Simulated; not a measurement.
Given this structure:

Space group Fm-3m (No. 225). a = 4.140 Å, b = 4.140 Å, c = 4.140 Å, α = 90.00°, β = 90.00°, γ = 90.00°
| atom | site | symmetry | x | y | z |
| --- | --- | --- | --- | --- | --- |
| Ta | 4b | m-3m | 0.5000 | 0.0000 | 0.0000 |
| N | 4a | m-3m | 0.0000 | 0.0000 | 0.0000 |

### Describe what this structure looks like.

The solid is TaN. Space group Fm-3m (No. 225), lattice face-centred cubic. It belongs to the family called rock salt (NaCl type). With Z = 4, the cell contains 4 Ta, 4 N. Each Ta has twelve Ta and six N (2.93 Å to Ta, 2.07 Å to N). N is coordinated by six Ta in an octahedral arrangement at 2.07 Å. The bonds build a three-dimensional framework.

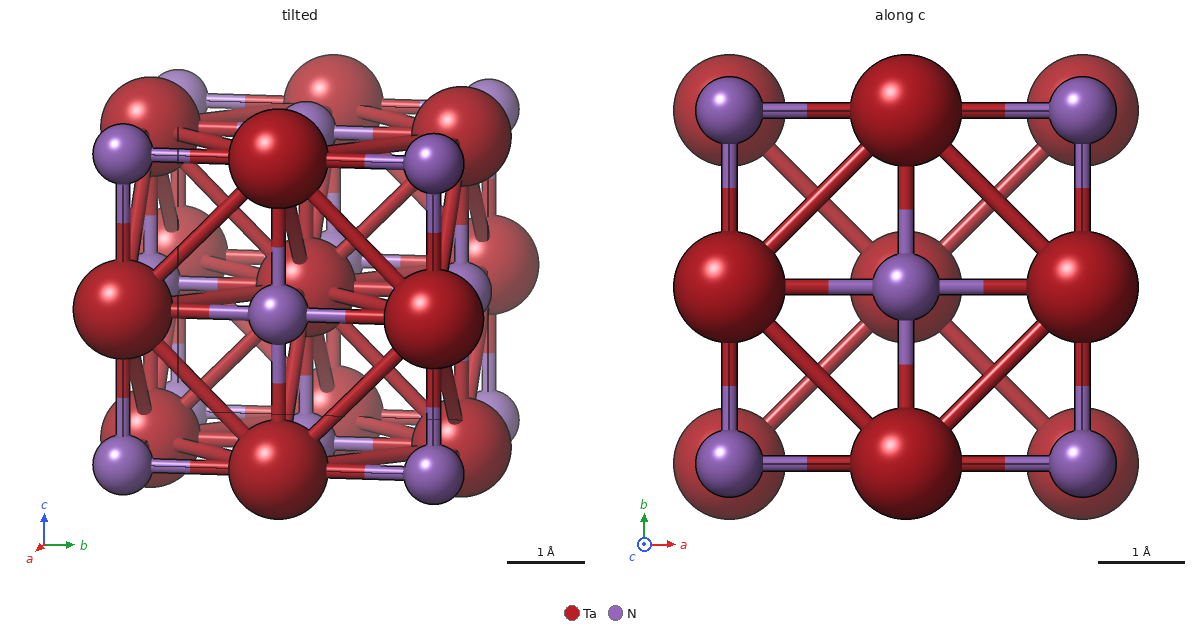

Drawn in the ball-and-stick manner and seen slightly off an axis and along the c axis. The conventional unit cell is drawn as a box. Colours: tantalum red, nitrogen purple.

Origin of the cell: a structure as deposited in the Crystallography Open Database. The cell was then strained or its atoms displaced on purpose. It was run through an electronic-structure code as a DFT input.

At this level of theory the run's own cell isn't at rest (compressed, at 98 GPa), so its distances can differ from those at equilibrium, the more so the softer the solid.

Time and hardware: the PBE single point behind this (2 atoms in its input) took 2.7 s on one thread of Arm Neoverse V2, with a peak memory of 0.32 GiB. Launch command: `dft run input.yaml --threads 1 --pin off --max-ram 2560MiB --backend cpu --events-out ev --progress --plain --runs-dir out`. The host was shared with other jobs. The program was a development build.
